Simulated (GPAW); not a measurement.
# SnSe in GPAW: band structure with r2SCAN

Aim: the band structure of SnSe with r2SCAN.

All numbers are computed with GPAW 26.7.0; they aren't measurements. Logs are shortened: lines on timing, memory, paths and dates and some standing lists are left out, and cuts for length are marked. The log counts tension as positive stress, the text compression.

**1. Starting point**

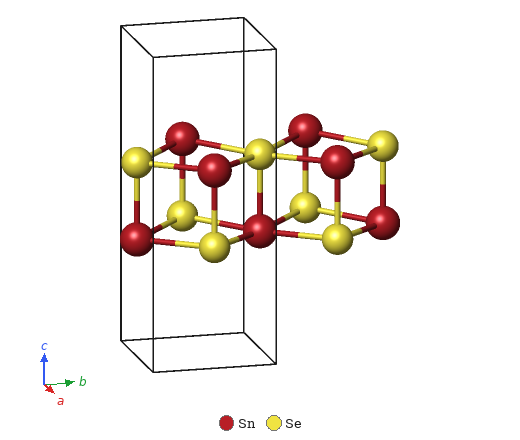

The structure, seen slightly off an axis (tin red, selenium yellow).

**2. Band structure, r2SCAN**

The input, run.py:

```python
from ase import Atoms
from ase.dft.bandgap import bandgap
from ase.io import write
from ase.units import GPa
from gpaw import GPAW, PW

atoms = Atoms(['Sn', 'Sn', 'Se', 'Se'],
              cell=[[4.2853274191, 0.0, 0.0],
                    [0.0, 4.2853274191, 0.0],
                    [0.0, 0.0, 10.99069213]],
              scaled_positions=[[0.0, 0.5, 0.62777089],
                                [0.5, 0.0, 0.37222911],
                                [0.0, 0.5, 0.38396051],
                                [0.5, 0.0, 0.61603949]],
              pbc=True)

calc = GPAW(mode=PW(600),
            xc='MGGA_X_R2SCAN+MGGA_C_R2SCAN',
            kpts={'size': (5, 5, 2), 'gamma': True},
            occupations={'name': 'fermi-dirac', 'width': 0.05},
            nbands=33,
            convergence={'density': 1e-05, 'energy': 1e-05},
            maxiter=150,
            txt='gpaw.txt')
atoms.calc = calc
energy = atoms.get_potential_energy()
forces = atoms.get_forces()
stress = atoms.get_stress()
calc.write('gs.gpw')
write('result.traj', atoms)
print(f'Energy: {energy:.6f} eV')
print('Forces (eV/A):')
print(forces.round(4))
print('Stress (GPa):', (stress / GPa).round(3))
print('Fermi level:', round(calc.get_fermi_level(), 4), 'eV')
print(f'Gap: {bandgap(calc)[0]:.4f} eV, direct: {bandgap(calc, direct=True)[0]:.4f} eV')

path = atoms.cell.bandpath('GXMGZRAZ,XR,MA', npoints=60, eps=1e-4)
bs_calc = calc.fixed_density(kpts=path, symmetry='off', nbands=63,
                             convergence={'bands': 'CBM+6.0', 'eigenstates': 1e-6}, txt='bands.txt')
bs = bs_calc.band_structure()
bs.write('bs.json')
print(f'Gap on the path: {bandgap(bs_calc)[0]:.4f} eV')
```

Potentials or basis: GPAW PAW data sets (gpaw-data 1.2.1), pw.

Command:

```sh
$ OMP_NUM_THREADS=1 python run.py
```

gpaw.txt:

```text
__  _  _
 | _ |_)|_||  |
 |__||  | ||/\| - 26.7.0

Input parameters:
  mode=PW(ecut=600.0),
  convergence={'density': 1e-05, 'energy': 1e-05},
  kpts=MonkhorstPack(size=(5, 5, 2), gamma=True),
  maxiter=150,
  nbands=33,
  occupations=Occupations(name='fermi-dirac', width=0.05),
  xc=XC(name='MGGA_X_R2SCAN+MGGA_C_R2SCAN')

Diagonalizing LCAO Hamiltonian
Converting LCAO to pw mode
    .----------.
   /|          |
  / |          |
 *  |          |
 |  |          |
 |  |          |
 |  |          |
 | Sn          |
 |  |  Se      |
 |  |          |
 | Se          |
 |  |          |
 |  |  Sn      |
 |  |          |
 |  .----------.
 | /          /
 |/          /
 *----------*

Atoms  # Å, Bohr magnetons
|   | symbol |        x |        y |        z |    initial magnetic moments |
|---|--------|----------|----------|----------|-----------------------------|
| 0 |     Sn | 0.000000 | 2.142664 | 6.899637 | ( 0.0000,  0.0000,  0.0000) |
| 1 |     Sn | 2.142664 | 0.000000 | 4.091056 | ( 0.0000,  0.0000,  0.0000) |
| 2 |     Se | 0.000000 | 2.142664 | 4.219992 | ( 0.0000,  0.0000,  0.0000) |
| 3 |     Se | 2.142664 | 0.000000 | 6.770700 | ( 0.0000,  0.0000,  0.0000) |

Unit cell  # Å
| periodic |        x |        y |         z |   lengths |    angles |
|----------|----------|----------|-----------|-----------|-----------|
|      yes | 4.285327 | 0.000000 |  0.000000 |  4.285327 | 90.000000 |
|      yes | 0.000000 | 4.285327 |  0.000000 |  4.285327 | 90.000000 |
|      yes | 0.000000 | 0.000000 | 10.990692 | 10.990692 | 90.000000 |

Number of symmetries: 8
Symmetry operations  # r_c * U_cc + t_c -> r_c
|   | kind |            matrix            |
|---|------|------------------------------|
| 0 |  E   |  1, 0, 0,  0, 1, 0,  0, 0, 1 |
| 1 |  σ   |  1, 0, 0,  0,-1, 0,  0, 0, 1 |
| 2 |  C2  |  0, 1, 0,  1, 0, 0,  0, 0,-1 |
| 3 |  S4  |  0, 1, 0, -1, 0, 0,  0, 0,-1 |
| 4 |  S4  |  0,-1, 0,  1, 0, 0,  0, 0,-1 |
| 5 |  C2  |  0,-1, 0, -1, 0, 0,  0, 0,-1 |
| 6 |  σ   | -1, 0, 0,  0, 1, 0,  0, 0, 1 |
| 7 |  C2  | -1, 0, 0,  0,-1, 0,  0, 0, 1 |

BZ-sampling:
  Number of BZ points: 50
  Number of IBZ points: 12

  Monkhorst-Pack size: [5, 5, 2]
  Monkhorst-Pack shift: [0.0, 0.0, 0.25]

K-points  # in reciprocal-cell coordinates
|     |                                coordinates |     weight |
|-----|--------------------------------------------|------------|
|   0 | (  0.00000000,   0.00000000,   0.00000000) | 0.02000000 |
|   1 | (  0.00000000,   0.00000000,   0.50000000) | 0.02000000 |
|   2 | (  0.20000000,   0.00000000,   0.00000000) | 0.08000000 |
|   3 | (  0.20000000,   0.00000000,   0.50000000) | 0.08000000 |
|   4 | (  0.20000000,   0.20000000,   0.00000000) | 0.08000000 |
|   5 | (  0.20000000,   0.20000000,   0.50000000) | 0.08000000 |
|   6 | (  0.40000000,   0.00000000,   0.00000000) | 0.08000000 |
|   7 | (  0.40000000,   0.00000000,   0.50000000) | 0.08000000 |
|   8 | (  0.40000000,   0.20000000,   0.00000000) | 0.16000000 |
|   9 | (  0.40000000,   0.20000000,   0.50000000) | 0.16000000 |
| ... |                                            |            |
|  11 | (  0.40000000,   0.40000000,   0.50000000) | 0.08000000 |

Plane wave coefficients: 6764
Cutoff: 600.0 eV

Spin-components: 1 (collinear spins)
Bands:           33
Projectors:      22
Spin-degeneracy: 2
Datatype:        complex128

Parallelization:
  kpt:    1
  domain: 1
  band:   1

Density:
  Valence electrons: 40.0
  Components: 1
  Grid points: [25 25 63]
  Charge: 0.0  # |e|

Potential:
  Grid points: [25 25 63]

species:
  Sn:
    name:    Tin
    Z:       50.0
    valence: 14
    core:    36
    charge:  0.0  # [|e|]
    compensation charges:
      type: gauss
      rc: 0.38  # [Å]
      lmax: 2
    cutoffs:
      filter: 2.23  # [Å]
      core: 2.35  # [Å]
    projectors
    | kind |    occ | energy [eV] | rcut [Å] |
    |------|--------|-------------|----------|
    |   5s |  2.000 |     -10.538 |    1.201 |
    |   5p |  2.000 |      -3.696 |    1.270 |
    |   4d | 10.000 |     -25.845 |    1.185 |
    |    s |        |      16.674 |    1.201 |
    |    p |        |      23.515 |    1.270 |
    |    d |        |       1.367 |    1.185 |

    Using partial waves for Sn as LCAO basis

  Se:
    name:    Selenium
    Z:       34.0
    valence: 6
    core:    28
    charge:  0.0  # [|e|]
    compensation charges:
      type: gauss
      rc: 0.27  # [Å]
      lmax: 2
    cutoffs:
      filter: 1.77  # [Å]
      core: 2.67  # [Å]
    projectors
    | kind |    occ | energy [eV] | rcut [Å] |
    |------|--------|-------------|----------|
    |   4s |  2.000 |     -17.277 |    0.847 |
    |   4p |  4.000 |      -6.512 |    1.005 |
    |    s |        |       9.935 |    0.847 |
    |    p |        |      20.699 |    1.005 |
    |    d |        |       0.000 |    0.847 |

    Using partial waves for Se as LCAO basis

Reference energy: -468228.450875  # eV

eigensolver:
  PPCG
  Converge bands: occupied
  niter=2

density mixing:
  MSR1-Mixer
  Pratt-step length: 0.05
  Maximum mixing coefficient: 0.75
  Old densities: 10
  SVD Regularization: 0.005
  Good broyden scale: 1.0
  Trust region scale: 1.0
  Backstep threshold: 4.0
  History deletion threshold: 6.0
  Fourier metric: weight=20.0, sigma=0.015

occupation numbers:
  Fermi-Dirac:
    width: 0.0500  # eV

poisson solver:
  ecut: 4800.0  # eV

xc functional:
  name: MGGA_X_R2SCAN+MGGA_C_R2SCAN with 2 nearest neighbor stencil

convergence criteria:
[... 6 lines left out ...]
|iter     | |      energy | eigst |  dens |
|---------|-|-------------|-------|-------|
|iter:   1| |  -69.879321 | -0.02 |       |
|iter:   2| |  -64.348961 | -1.12 | -1.26 |
|iter:   3| |  -64.669266 | -0.75 | -1.26 |
|iter:   4| |  -64.152232 | -1.18 | -1.10 |
|iter:   5| |  -64.145423 | -2.48 | -1.80 |
|iter:   6| |  -64.150744 | -2.98 | -2.03 |
|iter:   7| |  -64.151535 | -4.16 | -2.79 |
|iter:   8| |  -64.151577 | -5.19 | -3.41 |
|iter:   9| |  -64.151579c| -6.26 | -4.02 |
|iter:  10| |  -64.151580c| -7.08 | -4.38 |
|iter:  11| |  -64.151580c| -7.88c| -4.97 |
|iter:  12| |  -64.151580c| -8.37c| -5.73c|

Converged in 12 steps
Energy contributions relative to reference atoms: (reference = -468228.450875)

Energy contributions:
  Kinetic:          30.796276
  Coulomb:         -30.317400
  Zero:             -0.457220
  External:          0.000000
  Xc:              -64.173234
  Entropy:          -0.000003
  Spinorbit:         0.000000
  ----------------------------
  Free energy:     -64.151581
  Extrapolated:    -64.151580

dipole moment: (-30.202300, -30.202300, 0.000094)  # |e|*Ang

Fermi level: 1.549
Eigenvalues  # (at kpt = [0.000, 0.000, 0.000])
| band index |      eig [eV] | occ [0-2] |
|------------|---------------|-----------|
|          0 |       -21.091 |     2.000 |
|        ... |               |           |
|         12 |        -5.606 |     2.000 |
|         13 |        -4.195 |     2.000 |
|         14 |        -2.792 |     2.000 |
|         15 |        -2.464 |     2.000 |
|         16 |        -2.464 |     2.000 |
|         17 |        -1.103 |     2.000 |
[... 8 lines left out ...]
|         26 |         6.873 |     0.000 |
|         27 |         6.873 |     0.000 |
|        ... |               |           |
|         32 |         9.895 |     0.000 |

Gap: 1.178 eV
Transition (v -> c):
  (s=0, k=7, n=19, [0.40, 0.00, 0.50]) -> (s=0, k=7, n=20, [0.40, 0.00, 0.50])
No difference between direct/indirect transitions

Forces  # eV/Ang
|       x |       y |        z |
|---------|---------|----------|
| 0.00000 | 0.00000 |  0.01690 |  # Sn   0
| 0.00000 | 0.00000 | -0.01690 |  # Sn   1
| 0.00000 | 0.00000 |  0.02808 |  # Se   2
| 0.00000 | 0.00000 | -0.02808 |  # Se   3

Stress tensor  # eV/Ang^3
|         x |         y |        z |
|-----------|-----------|----------|
| -0.000319 |  0.000000 | 0.000000 |
|  0.000000 | -0.000319 | 0.000000 |
|  0.000000 |  0.000000 | 0.000312 |

# Writing to gs.gpw (mode='')
```

Wall time 13 min (1 thread of Arm Neoverse V2, shared host); peak memory 0.93 GiB.

What came out:

| Property | Result |
| --- | --- |
| Free energy | -64.1516 eV |
| Largest force | 0.028 eV/Å |
| Band gap on the k mesh | 1.18 eV, direct |
| Band gap along the path | 1.23 eV, direct |

Forces on the atoms (eV/Å):
```
Sn   0.000  0.000  0.017
Sn   0.000  0.000 -0.017
Se   0.000  0.000  0.028
Se   0.000  0.000 -0.028
```

Stress tensor (GPa, compression positive):
```
 0.05  0.00  0.00
 0.00  0.05  0.00
 0.00  0.00 -0.05
```

Levels at the corners of the path, in eV from the valence-band top:
| point | band 16 | band 17 | band 18 | band 19 | band 20 | band 21 | band 22 | band 23 | band 24 | band 25 |
| --- | --- | --- | --- | --- | --- | --- | --- | --- | --- | --- |
| Γ | -3.39 | -3.39 | -2.03 | -2.03 | -0.51 | 1.69 | 4.00 | 4.01 | 4.55 | 4.55 |
| X | -2.62 | -1.85 | -1.85 | -0.34 | -0.34 | 1.62 | 1.62 | 2.10 | 2.10 | 3.29 |
| M | -5.14 | -3.54 | -3.54 | -1.99 | -1.99 | 3.80 | 3.80 | 4.97 | 4.97 | 5.14 |
| Γ | -3.39 | -3.39 | -2.03 | -2.03 | -0.51 | 1.69 | 4.00 | 4.01 | 4.55 | 4.55 |
| Z | -3.39 | -3.39 | -2.03 | -2.03 | -0.51 | 1.56 | 4.01 | 4.55 | 4.55 | 4.92 |
| R | -2.62 | -1.85 | -1.85 | -0.35 | -0.35 | 1.62 | 1.62 | 2.10 | 2.10 | 3.22 |
| A | -5.14 | -3.54 | -3.54 | -1.98 | -1.98 | 3.77 | 3.77 | 5.03 | 5.03 | 5.11 |
| Z | -3.39 | -3.39 | -2.03 | -2.03 | -0.51 | 1.56 | 4.01 | 4.55 | 4.55 | 4.92 |
| X | -2.62 | -1.85 | -1.85 | -0.34 | -0.34 | 1.62 | 1.62 | 2.10 | 2.10 | 3.29 |
| R | -2.62 | -1.85 | -1.85 | -0.35 | -0.35 | 1.62 | 1.62 | 2.10 | 2.10 | 3.22 |
| M | -5.14 | -3.54 | -3.54 | -1.99 | -1.99 | 3.80 | 3.80 | 4.97 | 4.97 | 5.14 |
| A | -5.14 | -3.54 | -3.54 | -1.98 | -1.98 | 3.77 | 3.77 | 5.03 | 5.03 | 5.11 |

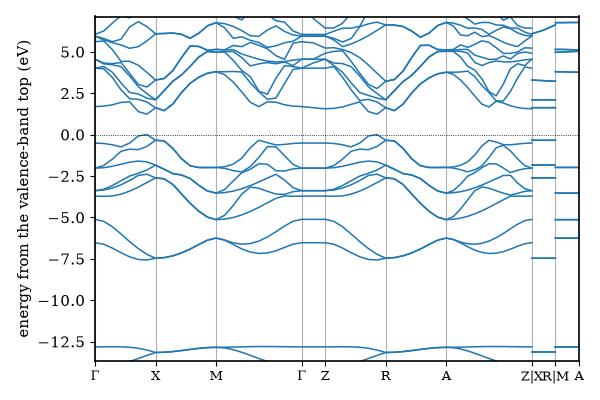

Bands along the path. Deeper bands lie below the picture.

Caveat: the PAW data sets were made with another functional, which shifts forces and pressure a little; spin-orbit coupling is left out, which moves the levels of the heavy elements.
